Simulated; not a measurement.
**What a change does: geometry relaxation on MoSi₂**

System: MoSi₂ (I4/mmm, 3 atoms in the cell).
Method of run 1: Kohn-Sham DFT of a periodic cell, PBE with D4, built-in PAW, no spin polarisation.

The structure derives from an entry of the Crystallography Open Database. Text and figures count atoms from 1; the logs count them from 0 in places.

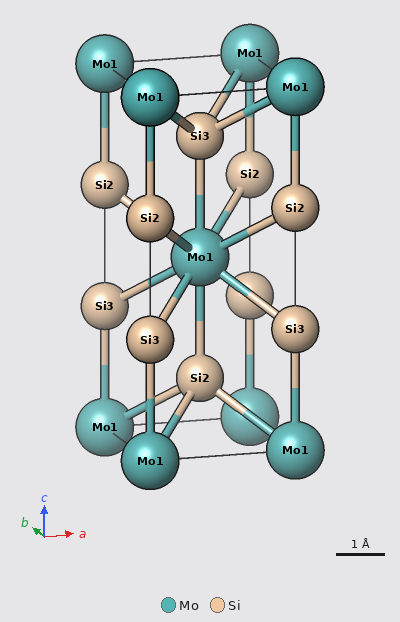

Figure 1. The structure as given in the input (ball-and-stick view of the cell 2 times as large as that of the calculation, set on its symmetry axes, seen slightly off an axis; atoms are numbered from 1 in the order of the input). An atom can appear more than once, as a periodic image.

### Input, run 1
```yaml
crystal:
  lattice:
    - [-1.6, 1.6, 3.9305]
    - [1.6, -1.6, 3.9305]
    - [1.6, 1.6, -3.9305]
  atoms:
    - { symbol: Mo, position: [0.0, 0.0, 0.0] }
    - { symbol: Si, position: [0.667, 0.667, 0.0] }
    - { symbol: Si, position: [0.333, 0.333, 0.0] }
hamiltonian:
  xc: pbe
  pseudopotentials: { kind: paw }
  dispersion: d4
kpoints:
  mp_grid: { grid: [12, 12, 12] }
scf:
  occupations: { method: fermi_dirac, width: 0.05 }
output:
  forces: true
  stress: true
relax:
  f_tol: 0.01
  max_steps: 40
  cell: { stress_tol: 0.05 }
```

Launched with:
```bash
dft run input.yaml --threads 2 --pin off --max-ram 5632MiB --backend cpu --events-out ev --progress --plain --runs-dir out
```

Hardware: 2 threads of Intel Xeon (Granite Rapids), 16 GiB of memory available, shared host.

### Output, shortened to warnings, some set-up lines, iterations and results (run 1)
```
Basis set: ecut = 420 eV, 769 PW (Γ), FFT grids on a1+a3, a2+a3, a3, exchange–correlation on 48×48×64 points (8 copies of the dense FFT grid, shifted against one another)
Symmetry: 16 space group operations
k-points: 163 of 1728
Initial density: superposition of atomic densities (neutral atoms: chi_scale 0, normalization atom), corrected by the library's trained network
[...]
SCF iter   1: F=—  HF=-6230.776409 eV  |F-HF|=—  |Δ(HF+E_count)|=         —  Δρ=4.84e-3  dr2=8.85e-3  ethr=1.77e-3  ⟨swp⟩=5.4  Hψ=14041  notcnv=0
SCF iter   2: F=—  HF=-6230.774478 eV  |F-HF|=—  |Δ(HF+E_count)|=   1.93e-3  Δρ=1.85e-3  dr2=4.64e-4  ethr=4.02e-5  ⟨swp⟩=2.1  Hψ=5102  notcnv=0
SCF iter   3: F=—  HF=-6230.774589 eV  |F-HF|=—  |Δ(HF+E_count)|=   1.11e-4  Δρ=7.20e-4  dr2=5.67e-5  ethr=2.11e-6  ⟨swp⟩=2.0  Hψ=3319  notcnv=0
SCF iter   4: F=—  HF=-6230.774616 eV  |F-HF|=—  |Δ(HF+E_count)|=   2.64e-5  Δρ=1.04e-4  dr2=1.07e-6  ethr=2.58e-7  ⟨swp⟩=2.0  Hψ=3834  notcnv=0
SCF iter   5: F=-6230.774617 eV  HF=-6230.774617 eV  |F-HF|=7.69e-9  |Δ(HF+E_count)|=   1.07e-6  Δρ=7.68e-6  dr2=1.70e-8  ethr=4.85e-9  ⟨swp⟩=2.0  Hψ=4243  notcnv=0
[... 24 lines ...]
SCF iter   3: F=—  HF=-6230.787355 eV  |F-HF|=—  |Δ(HF+E_count)|=   1.10e-8  Δρ=9.84e-7  dr2=5.96e-10  ethr=4.84e-11  ⟨swp⟩=2.5  Hψ=4129  notcnv=0
SCF iter   4: F=—  HF=-6230.787355 eV  |F-HF|=—  |Δ(HF+E_count)|=  4.73e-11  Δρ=3.67e-7  dr2=4.21e-11  ethr=2.71e-12  ⟨swp⟩=2.5  Hψ=3299  notcnv=0
SCF iter   5: F=-6230.787355 eV  HF=-6230.787355 eV  |F-HF|=1.82e-12  |Δ(HF+E_count)|=  9.09e-12  Δρ=6.27e-8  dr2=1.16e-12  ethr=1.00e-12  ⟨swp⟩=5.0  Hψ=9622  notcnv=0
SCF 5 converged in 5 iterations: F = -6230.787355 eV  dr2 = 1.16e-12
relax step   5: F+E_penalty+E_count = -6230.78735548 eV  Δ(F+E_penalty+E_count) = +1.606e-4 eV  max|allowed force component| = 3.542e-3 eV/Å  Δτ_max = 0.0000 Å  P = -0.007 …
basis re-selected at this cell: Δ(F+E_penalty+E_count) = +1.606e-4 eV, ΔP = -0.003 GPa vs the last step (what re-selecting the basis moved, of the pressure what is left beyond the Pulay correction that the steps carried, after the strain that the cell walked since its last selection, with what the …
SCF converged after 5 iterations
Free energy (F): -6230.787355 eV
Harris-Foulkes:  -6230.787355 eV  (|F-HF|=1.82e-12)
Internal energy: -6230.784951 eV  (E = F + TS)
E sigma→0 (E₀):  -6230.786153 eV
Entropy (-TS):   -0.002405 eV (-0.802 meV/atom)
Fermi energy:    16.285493 eV
--- Per-component energies (eV) ---
  E_band       = -40.294911
  E_kinetic    = 532.981200
  E_local      = -1137.654420  (includes V_loc(G=0)·N_el)
  E_nonlocal   = 192.965848
  E_hartree    = 425.118623
  E_xc         = -299.125069
  E_vxc        = -329.689815  (∫ρ·V_xc dr)
  E_paw        = -4226.949390  (= ΣΔE_a)
  E_vpaw       = -149.134994  (= ΣTr[D̂ρ^β])
  E_aug_tail   = 0.000045  (compensation charges beyond the density's cutoff)
  E_ewald      = -1716.437622
  E_disp       = -1.684165  (pairwise vdW)
  E_smearing   = -0.002405  (= −TS)
  E_closure    = 0.000000  (closes the sum)
  Σ components = -6230.787355   (vs F -6230.787355, Δ=0.00e0)
--- Forces (eV/Å), atoms counted from 1 ---
  atom   1  Mo     0.00000000     0.00000000     0.00000000
  atom   2  Si    -0.00000000     0.00000000    -0.00354209
  atom   3  Si     0.00000000     0.00000000     0.00354209
  max |Σ_I F_I| component: 4.86e-17 eV/Å
--- Stress (GPa, compression-positive) ---
        0.002598       0.000000       0.000000
        0.000000       0.002598       0.000000
        0.000000       0.000000      -0.026696
  P = ⅓ Tr σ = -0.0072 GPa (-0.072 kbar)
--- Relaxed structure (4 steps of the walk, 4 accepted, 1 SCFs on fresh bases) ---
  F+E_penalty+E_count = -6230.78735548 eV   max|allowed force component| = 3.542e-3 eV/Å   (the final SCF, on the basis selected at the relaxed cell)
  cell:  # Å, volume = 39.5643 Å³
    - [-1.5919583877072814, 1.5919583877072814, 3.902830297504277]
    - [1.5919583877072814, -1.5919583877072814, 3.902830297504277]
    - [1.5919583877072814, 1.5919583877072814, -3.902830297504277]
  atoms:
    - { symbol: Mo, position: [-7.815560756584635e-20, -7.815560756584444e-20, 1.9466970112517628e-33] }
[...]
```

Run 2 used a changed input.

### The two runs side by side

| quantity | run 1 | run 2 |
| --- | --- | --- |
| outcome | converged | converged |
| free energy per atom (eV) | −2076.9291 | −2047.7487 |
| energy per atom, smearing taken to zero (eV) | −2076.9287 | −2047.7483 |
| pressure (GPa) | −0.01 | −0.01 |
| volume per atom (Å³) | 13.19 | 13.05 |
| largest force (eV/Å) | 0.004 | 0.005 |
| SCF iterations | 24 | 24 |
| irreducible k-points | 163 | 163 |
| wall time (shared host) | 6.3 s | 6.4 s |

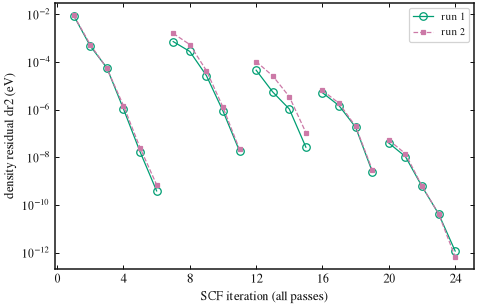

Figure 2. Convergence of the two runs: density residual dr2 against the SCF iteration. A break in a curve parts two SCF passes. Run 1 takes 24 iterations in all, and run 2 takes 24.

Which change of the input explains these differences?

The change (lines with − go, lines with + come):
```diff
-  xc: pbe
+  xc: pbesol
```

The total energies belong to different methods, so their difference says nothing on which is more stable or more accurate. The volume per atom goes from 13.19 to 13.05 Å³. The functional changes from PBE to PBEsol. The number of SCF iterations is the same.

### Output, shortened to warnings, some set-up lines, iterations and results (run 2)
```
Basis set: ecut = 420 eV, 769 PW (Γ), FFT grids on a1+a3, a2+a3, a3, exchange–correlation on 48×48×64 points (8 copies of the dense FFT grid, shifted against one another)
Symmetry: 16 space group operations
k-points: 163 of 1728
Initial density: superposition of atomic densities (neutral atoms: chi_scale 0, normalization atom), corrected by the library's trained network
[...]
SCF iter   1: F=—  HF=-6143.221299 eV  |F-HF|=—  |Δ(HF+E_count)|=         —  Δρ=5.56e-3  dr2=9.05e-3  ethr=1.77e-3  ⟨swp⟩=5.3  Hψ=14075  notcnv=0
SCF iter   2: F=—  HF=-6143.218994 eV  |F-HF|=—  |Δ(HF+E_count)|=   2.30e-3  Δρ=2.11e-3  dr2=5.36e-4  ethr=4.11e-5  ⟨swp⟩=2.1  Hψ=5232  notcnv=0
SCF iter   3: F=—  HF=-6143.218980 eV  |F-HF|=—  |Δ(HF+E_count)|=   1.42e-5  Δρ=7.30e-4  dr2=5.44e-5  ethr=2.44e-6  ⟨swp⟩=2.1  Hψ=3333  notcnv=0
SCF iter   4: F=—  HF=-6143.218990 eV  |F-HF|=—  |Δ(HF+E_count)|=   9.54e-6  Δρ=1.13e-4  dr2=1.47e-6  ethr=2.47e-7  ⟨swp⟩=1.7  Hψ=3181  notcnv=0
SCF iter   5: F=-6143.218990 eV  HF=-6143.218990 eV  |F-HF|=3.49e-9  |Δ(HF+E_count)|=   4.36e-7  Δρ=1.14e-5  dr2=2.51e-8  ethr=6.69e-9  ⟨swp⟩=2.3  Hψ=4216  notcnv=0
[... 24 lines ...]
SCF iter   3: F=—  HF=-6143.245981 eV  |F-HF|=—  |Δ(HF+E_count)|=   9.90e-9  Δρ=9.45e-7  dr2=6.18e-10  ethr=6.43e-11  ⟨swp⟩=2.9  Hψ=4203  notcnv=0
SCF iter   4: F=—  HF=-6143.245981 eV  |F-HF|=—  |Δ(HF+E_count)|=  8.37e-11  Δρ=3.44e-7  dr2=4.27e-11  ethr=2.81e-12  ⟨swp⟩=2.4  Hψ=3249  notcnv=0
SCF iter   5: F=-6143.245981 eV  HF=-6143.245981 eV  |F-HF|=1.82e-12  |Δ(HF+E_count)|=  1.27e-11  Δρ=6.18e-8  dr2=6.63e-13  ethr=1.00e-12  ⟨swp⟩=5.1  Hψ=9637  notcnv=0
SCF 5 converged in 5 iterations: F = -6143.245981 eV  dr2 = 6.63e-13
relax step   5: F+E_penalty+E_count = -6143.24598139 eV  Δ(F+E_penalty+E_count) = +2.135e-4 eV  max|allowed force component| = 5.447e-3 eV/Å  Δτ_max = 0.0000 Å  P = -0.007 …
basis re-selected at this cell: Δ(F+E_penalty+E_count) = +2.135e-4 eV, ΔP = -0.007 GPa vs the last step (what re-selecting the basis moved, of the pressure what is left beyond the Pulay correction that the steps carried, after the strain that the cell walked since its last selection, with what the …
SCF converged after 5 iterations
Free energy (F): -6143.245981 eV
Harris-Foulkes:  -6143.245981 eV  (|F-HF|=1.82e-12)
Internal energy: -6143.243636 eV  (E = F + TS)
E sigma→0 (E₀):  -6143.244809 eV
Entropy (-TS):   -0.002345 eV (-0.782 meV/atom)
Fermi energy:    16.391998 eV
--- Per-component energies (eV) ---
  E_band       = -37.895979
  E_kinetic    = 533.847162
  E_local      = -1132.841162  (includes V_loc(G=0)·N_el)
  E_nonlocal   = 195.166627
  E_hartree    = 423.142542
  E_xc         = -297.663085
  E_vxc        = -329.935551  (∫ρ·V_xc dr)
  E_paw        = -4141.906644  (= ΣΔE_a)
  E_vpaw       = -150.418158  (= ΣTr[D̂ρ^β])
  E_aug_tail   = 0.000021  (compensation charges beyond the density's cutoff)
  E_ewald      = -1722.275305
  E_disp       = -0.986214  (pairwise vdW)
  E_core_change = 0.272421  (= ΣΔE_core)
  E_smearing   = -0.002345  (= −TS)
  E_closure    = 0.000000  (closes the sum)
  Σ components = -6143.245981   (vs F -6143.245981, Δ=0.00e0)
--- Forces (eV/Å), atoms counted from 1 ---
  atom   1  Mo     0.00000000     0.00000000     0.00000000
  atom   2  Si    -0.00000000    -0.00000000    -0.00544719
  atom   3  Si     0.00000000    -0.00000000     0.00544719
  max |Σ_I F_I| component: 1.04e-16 eV/Å
--- Stress (GPa, compression-positive) ---
       -0.001664       0.000000       0.000000
        0.000000      -0.001664       0.000000
        0.000000       0.000000      -0.018618
  P = ⅓ Tr σ = -0.0073 GPa (-0.073 kbar)
--- Relaxed structure (4 steps of the walk, 4 accepted, 1 SCFs on fresh bases) ---
  F+E_penalty+E_count = -6143.24598139 eV   max|allowed force component| = 5.447e-3 eV/Å   (the final SCF, on the basis selected at the relaxed cell)
  cell:  # Å, volume = 39.1518 Å³
    - [-1.5857744342481241, 1.5857744342481241, 3.892319825761712]
    - [1.5857744342481241, -1.5857744342481241, 3.892319825761712]
    - [1.5857744342481241, 1.5857744342481241, -3.892319825761712]
  atoms:
    - { symbol: Mo, position: [-6.896083020515902e-20, -6.896083020515531e-20, 3.3956897143653684e-33] }
[...]
```
